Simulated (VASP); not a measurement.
This input was run:

INCAR:
```
  PREC = Accurate
  ENCUT = 520
  EDIFF = 1E-6
  ISMEAR = -1
  SIGMA = 0.05
  LREAL = False
  LASPH = True
  NELM = 100
  ALGO = Normal
  ISIF = 2
  LWAVE = False
  LCHARG = False
  METAGGA = R2SCAN
  LMIXTAU = True
```

KPOINTS:
```
regular mesh
0
Gamma
  5 5 5
```

POSCAR:
```
Al2O3
1.0
    2.3988000139      1.3849478338      4.4627087000
   -2.3988000139      1.3849478338      4.4627087000
    0.0000000000     -2.7698956675      4.4627087000
Al O
4 6
Direct
    0.6931981500      0.6931981500      0.6931981500
    0.3068018500      0.3068018500      0.3068018500
    0.5000000000      0.5000000000      0.5000000000
    0.0000000000      0.0000000000      0.0000000000
    0.1079725200      0.3960377100      0.7203614700
    0.2796385300      0.8920274800      0.6039622900
    0.6039622900      0.2796385300      0.8920274800
    0.3960377100      0.7203614700      0.1079725200
    0.7203614700      0.1079725200      0.3960377100
    0.8920274800      0.6039622900      0.2796385300
```

KPOINTS_OPT:
```
path GLB1,BZGX,QFP1Z,LP
10
line-mode
reciprocal
 0.0000000000  0.0000000000  0.0000000000  G
 0.5000000000  0.0000000000  0.0000000000  L

 0.5000000000  0.0000000000  0.0000000000  L
 0.5000000000  0.2308730922 -0.2308730922  B1

 0.7691269078  0.5000000000  0.2308730922  B
 0.5000000000  0.5000000000  0.5000000000  Z

 0.5000000000  0.5000000000  0.5000000000  Z
 0.0000000000  0.0000000000  0.0000000000  G

 0.0000000000  0.0000000000  0.0000000000  G
 0.3654365461  0.0000000000 -0.3654365461  X

 0.6345634539  0.3654365461  0.0000000000  Q
 0.5000000000  0.5000000000  0.0000000000  F

 0.5000000000  0.5000000000  0.0000000000  F
 0.6345634539  0.6345634539  0.2308730922  P1

 0.6345634539  0.6345634539  0.2308730922  P1
 0.5000000000  0.5000000000  0.5000000000  Z

 0.5000000000  0.0000000000  0.0000000000  L
 0.7691269078  0.3654365461  0.3654365461  P
```

System: Al₂O₃, space group R-3, 10 atoms in the primitive cell.

Computed with VASP 6.6.1: r2SCAN, VASP PAW PBE potentials, release 64 (Al, O), no spin polarisation, no spin-orbit coupling, 5×5×5 k mesh, 520 eV cutoff, Fermi-Dirac smearing of 0.05 eV.

Predict the main features of the band structure. The path is Γ–L–B1|B–Z–Γ–X|Q–F–P1–Z|L–P.

An insulator. The gap along this path is 6.95 eV, from the valence-band top between Γ and X to the conduction-band bottom at Γ; the smallest direct gap, at Γ, is only slightly larger at 6.97 eV. At Γ the top valence band lies only 0.02 eV lower. The direct gaps are 6.97 eV at Γ and 9.31 eV at Z.

The PAW data sets were made with another functional. LDA, GGA and most meta-GGA functionals understate gaps. The usual form of Al2O3 is corundum. In reduced coordinates of the cell that was run, L is (0.5, 0, 0), B1 is (0.5, 0.231, −0.231), B is (0.769, 0.5, 0.231), Z is (0.5, 0.5, 0.5), X is (0.365, 0, −0.365), Q is (0.635, 0.365, 0), F is (0.5, 0.5, 0), P1 is (0.635, 0.635, 0.231) and P is (0.769, 0.365, 0.365).

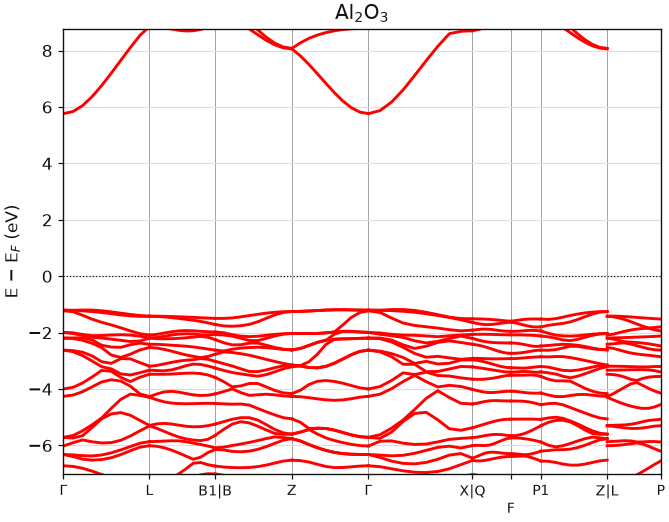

Band structure. Energies are counted from the Fermi level.

Cost: the r2SCAN band structure behind this (10 atoms in its input) took 14 min (wall time) on one MPI rank of Intel Xeon Platinum 8375C (Ice Lake). Launch command: `mpirun -np 1 vasp_std > vasp.out`. The host was shared with other jobs, which can slow a run.
